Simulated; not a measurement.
BAs

The calculation's input:

```
crystal:
  lattice:
    - [0.0, 2.3885, 2.3885]
    - [2.3885, 0.0, 2.3885]
    - [2.3885, 2.3885, 0.0]
  atoms:
    - { symbol: B, position: [0.0, 0.0, 0.0] }
    - { symbol: As, position: [0.7560430214, 0.7560430214, 0.7560430214] }
basis:
  ecutwfc: 420
kpoints:
  mp_grid: { grid: [12, 12, 12] }
hamiltonian:
  xc: pbe
scf:
  occupations: { method: gaussian, width: 0.05 }
output:
  forces: true
  stress: true
  eigenvalues: true
  write_density: true
  write_potential: true
  elf: true
  volumetric_format: npy
```

Command:

```sh
dft run input.yaml --threads 1 --pin off --max-ram 2560MiB --backend cpu --events-out ev --progress --plain --runs-dir out
```

Below, planes, directions and counts refer to the conventional cell (a = 3.38 Å, b = 3.38 Å, c = 8.27 Å, α = 90.00°, β = 90.00°, γ = 120.00°).

Space group R3m; changed on purpose from its base cell (all As atoms moved +0.050 Å, as atom 2 along Cartesian [1 1 1]); not relaxed (largest force 0.9 eV/Å); computed pressure about 3 GPa in this cell.

Theory: DFT PBE, scalar-relativistic, plane waves, PAW.

In a PAW calculation such maps are meaningful between the atoms, not at the nuclei.

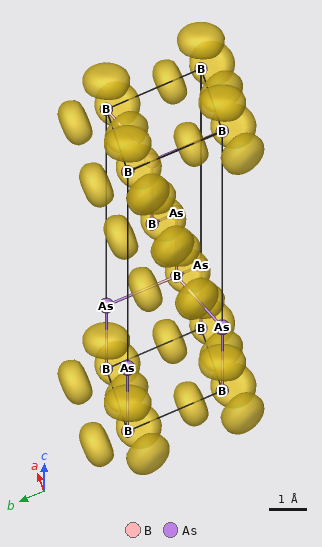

Figure 1. Isosurface of the ELF at 0.7 (yellow), seen at an oblique angle. Only the valence region is drawn (cores and ρ < 0.01 e/Å³ removed). Sticks mark near contacts.

Question: Identify the bonds, lone pairs and shells in this picture.

Answer: The surface consists of twelve regions between bonded As–B atoms (shared pairs), counted in one cell of 6 atoms. Any copies at cell faces, edges or corners count once.


B–As (2.02 Å): the ELF peaks at about 0.90 between the atoms (a shared electron pair). B–As (2.09 Å): the ELF peaks at about 0.90 between the atoms; a covalent bond.

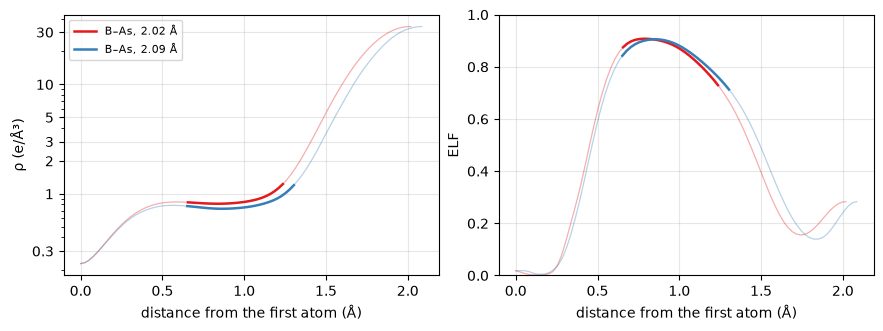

Figure 2. Valence pseudo-density and electron localisation function along straight lines between neighbouring atoms. Thin, pale parts lie inside the atomic spheres.

Question: What can be read from the curves?

Answer: B–As (2.02 Å): ρ at the midpoint is about 0.85 e/Å³; the ELF peaks at about 0.90 between the atoms; localised, covalent bonding.
B–As (2.09 Å): the density is about 0.77 e/Å³ at the midpoint; the ELF peaks at about 0.90 between the atoms: a shared electron pair.

Question: Does the calculation give a band gap?

Answer: It is gapped, with a Kohn–Sham gap of 0.97 eV on the k-point mesh (the band edges may lie off the mesh, which would make the gap smaller).

Time and hardware: the PBE single point behind this (2 atoms in its input) took 13 s of wall time on one thread of AMD EPYC (Zen 3), with a peak memory of 0.4 GiB. The host was shared with other jobs. The program was a development build.
